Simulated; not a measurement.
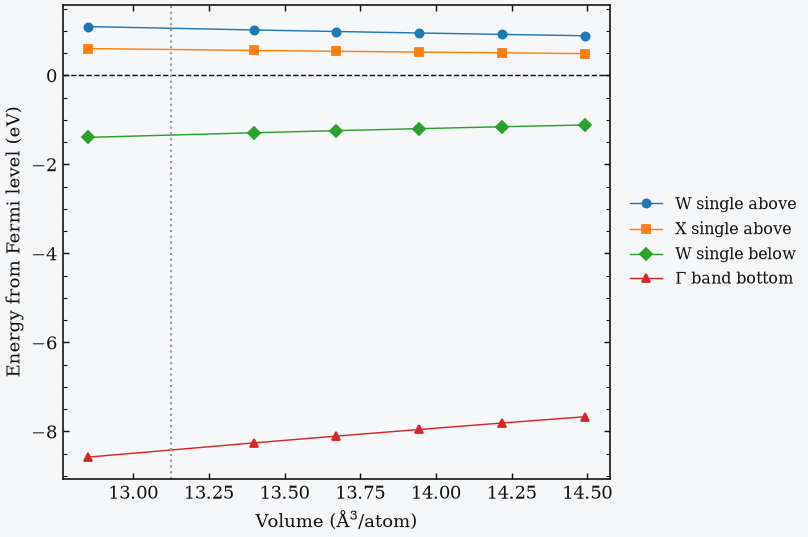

Levels at named k points against volume, from the Fermi level of each run. Each is named by its point, its degeneracy (spin aside) and its side of the Fermi level at the middle volume, where it is the nearest level on that side; the band bottom is the lowest valence level above the core-like shells. One run is left out (dotted line).

System: fcc Rh, space group Fm-3m (No. 225), 1 atom in the primitive cell. The cell is scaled at fixed shape and fractional positions; at the middle volume, cubic a = 3.796 Å. PBEsol, all-electron LAPW, no spin polarisation, no spin-orbit coupling, 12×12×12 k mesh, Fermi-Dirac smearing of 0.05 eV.

| volume | W single above (eV) | X single above (eV) | W single below (eV) | Γ band bottom (eV) |
| --- | --- | --- | --- | --- |
| 12.85 Å³/atom | 1.09 | 0.60 | −1.39 | −8.58 |
| 13.40 Å³/atom | 1.02 | 0.56 | −1.29 | −8.26 |
| 13.67 Å³/atom | 0.98 | 0.54 | −1.24 | −8.10 |
| 13.94 Å³/atom | 0.95 | 0.52 | −1.20 | −7.96 |
| 14.22 Å³/atom | 0.92 | 0.51 | −1.16 | −7.81 |
| 14.49 Å³/atom | 0.89 | 0.49 | −1.11 | −7.67 |

Estimate the levels at 13.12 Å³/atom.

Answer. Fits against the logarithm of the volume give +1.06 eV for W single above, +0.58 eV for X single above, −1.34 eV for W single below and −8.41 eV for Γ band bottom. The run gives +1.06, +0.58, −1.34 and −8.41 eV; the largest miss is under 0.01 eV.

How does the occupied bandwidth scale with volume?

Answer. The Fermi level lies 8.58 eV above the band bottom at the smallest volume and 7.67 eV at the largest, a power law of about V^−0.93.

The Fermi level is that of this mesh and smearing. The pressure runs from 16 to −18 GPa along the series.

Timing: 7 timed runs behind this (PBEsol single point) took 6.3 to 7.7 s of wall time each (median 7.2 s), on one thread of Arm Neoverse V2. Launch command: `dft run input.yaml --threads 1 --pin off --max-ram 3072MiB --backend cpu --events-out ev --progress --plain --runs-dir out`. The hosts were shared, and the program was a development build.
